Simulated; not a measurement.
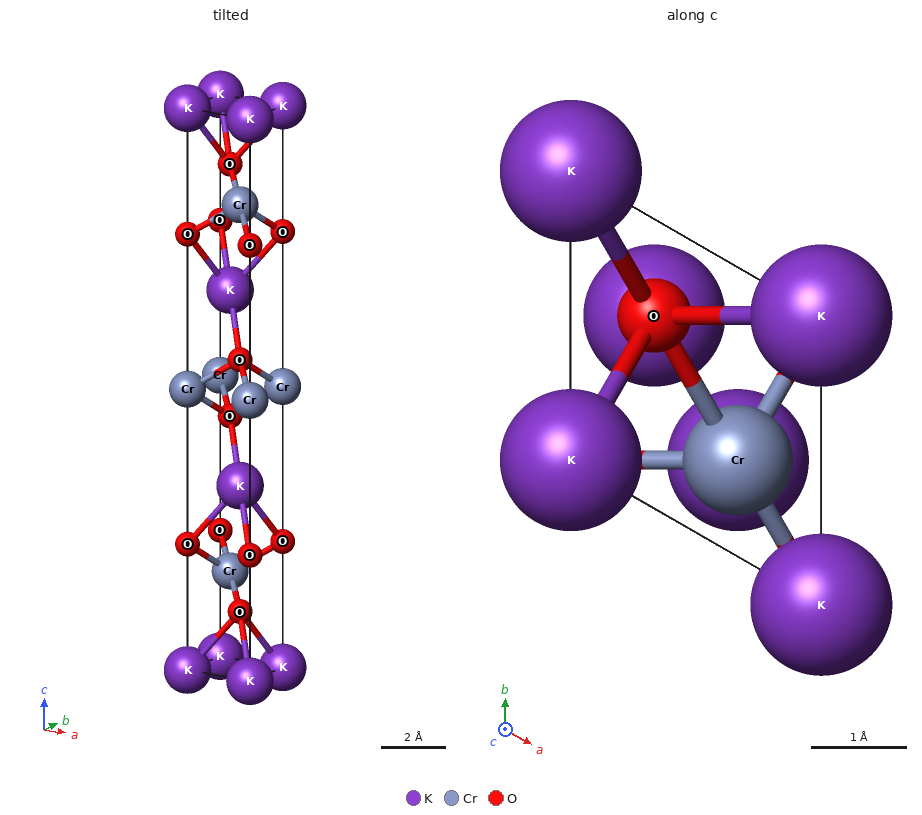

A ball-and-stick rendering, viewed slightly off an axis and along the c axis. The frame is the conventional unit cell; atoms at its boundary are shown with their periodic copies.

KCrO₂, space group R-3m (No. 166), a = 3.044 Å, b = 3.044 Å, c = 17.892 Å, α = 90.00°, β = 90.00°, γ = 120.00°. The structure comes from a structure as deposited in the Crystallography Open Database. Earlier steps of the study, as a rule a relaxation of our own, may have changed the cell and positions, so they can lie some per cent off the listed ones. The program was used for an electronic-structure calculation on it.

This one geometry was computed with an electronic-structure code (DFT, plane waves, PAW) at three levels of theory: PBE, PBE with spin-orbit coupling and PBE+U (U_eff = 4.70 eV on Cr d).

Question: Which level gives the highest pressure at this volume, and what does that say about its equilibrium volume?

Answer: Highest: PBE+U (U_eff = 4.70 eV on Cr d) (6.8 GPa), which points to the largest equilibrium volume. Lowest, with the smallest volume: PBE (3.7 GPa) and PBE with spin-orbit coupling (3.7 GPa). Levels within 0.5 GPa of each other can't be told apart.

Question: How does the band gap change with the level of theory?

Answer: PBE with spin-orbit coupling: a gap of 1.21 eV on the k-mesh; PBE: a gap of 1.21 eV on the k-mesh; PBE+U (U_eff = 4.70 eV on Cr d): a gap of 3.26 eV on the k-mesh.

Question: Collect the results in a table.

Answer:
| level | cutoff (eV) | k-mesh of the run's cell | gap (eV) | pressure (GPa) | absolute moment (μB/atom) |
| --- | --- | --- | --- | --- | --- |
| PBE | 420 | 14×14×14 | 1.21 | 3.7 | 0.77 |
| PBE with spin-orbit coupling | 420 | 14×14×14 | 1.21 | 3.7 | 0.77 |
| PBE+U (U_eff = 4.70 eV on Cr d) | 420 | 10×10×10 | 3.26 | 6.8 | 0.82 |

Gaps are taken on the k-mesh, the band path or extra points of each run.

Wall-clock times with 4 atoms in the input: PBE+U single point, 1.6 s on 4 threads of AMD EPYC 9R45 (Zen 5); PBE single point, 11 s on 4 threads of Arm Neoverse V2; PBE single point with spin-orbit coupling, 3.4 min on 4 threads of Arm Neoverse V2. Launch command: `dft run input.yaml --threads 4 --pin off --max-ram 9216MiB --backend cpu --events-out ev --progress --plain --runs-dir out`. The times give a sense of scale, and aren't a controlled comparison. The hosts were shared, and the program was a development build.
